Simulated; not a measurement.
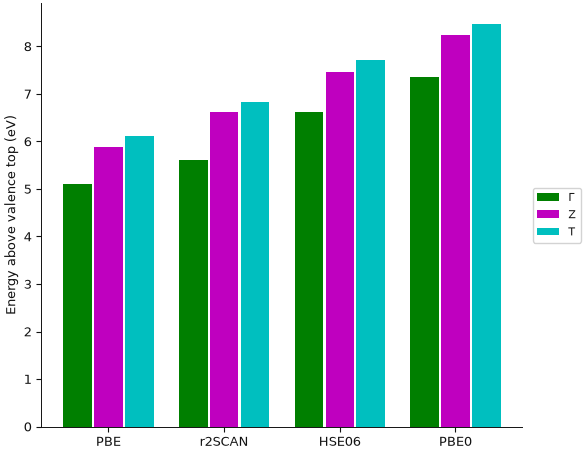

Lowest conduction level at each named k point, counted from the valence-band top at Γ, by several methods on one cell of Si₂N₂O, space group Cmc2_1 (No. 36), 10 atoms in the primitive cell, relaxed with r2SCAN; a = 5.23 Å, b = 5.23 Å, c = 4.86 Å, α = 90.00°, β = 90.00°, γ = 63.51°. All runs are without spin-orbit coupling and carry no moments. In reduced coordinates of the cell that was run, Z is (0, 0, −0.5) and T is (−0.5, −0.5, −0.5). The cell is at 5 GPa in PBE.

Does HSE06 shift these levels rigidly from PBE?

Answer. The shifts are +1.50 eV at Γ, +1.59 eV at Z and +1.59 eV at T, and at points that aren't plotted +1.57 eV (S), +1.57 eV (R), +1.63 eV (Y), +1.60 eV (X) and +1.59 eV (A): over the named points that both runs hold, a spread of 0.13 eV on a mean of 1.58 eV, so one shift describes them well.

How do the methods rank at Γ?

Answer. From low to high: PBE 5.11, r2SCAN 5.61, HSE06 6.61, PBE0 7.36 eV.

Do the methods agree on which of these conduction levels is lowest?

Answer. Yes: all put it at Γ.

| method | program | Γ (eV) | Z (eV) | T (eV) |
| --- | --- | --- | --- | --- |
| PBE | unnamed code | 5.11 | 5.88 | 6.12 |
| r2SCAN | unnamed code | 5.61 | 6.62 | 6.84 |
| HSE06 | unnamed code | 6.61 | 7.47 | 7.71 |
| PBE0 | unnamed code | 7.36 | 8.24 | 8.48 |

Settings. PBE: built-in PAW set, 6×6×6 k mesh, 420 eV cutoff, Fermi-Dirac smearing of 0.02 eV. r2SCAN: built-in PAW set, 6×6×6 k mesh, 500 eV cutoff, fixed occupations. HSE06: built-in PAW set, 4×4×4 k mesh, 420 eV cutoff, fixed occupations. PBE0: built-in PAW set, 4×4×4 k mesh, 420 eV cutoff, fixed occupations.

The cell comes from a database of computed structures, and whether it is the stable form of this composition wasn't checked. r2SCAN, HSE06 and PBE0: the PAW data sets were made with another functional. LDA, GGA and most meta-GGA functionals understate gaps. In reduced coordinates of the cell that was run, S is (0, −0.5, 0), R is (0, −0.5, −0.5), Y is (−0.5, −0.5, 0), X is (0.346, −0.346, 0) and A is (0.346, −0.346, −0.5).

Wall-clock times with 10 atoms in the input: PBE band structure, 3.3 s; r2SCAN single point, 4.5 s; HSE06 single point, 40 s; PBE0 single point, 41 s. They ran on 4 threads of AMD EPYC 9B45 (Zen 5). Launch command: `dft run input.yaml --threads 4 --pin off --max-ram 6451MiB --backend cpu --events-out ev --progress --plain --runs-dir out`. This isn't a like-for-like benchmark. The hosts were shared with other jobs. The program was a development build.
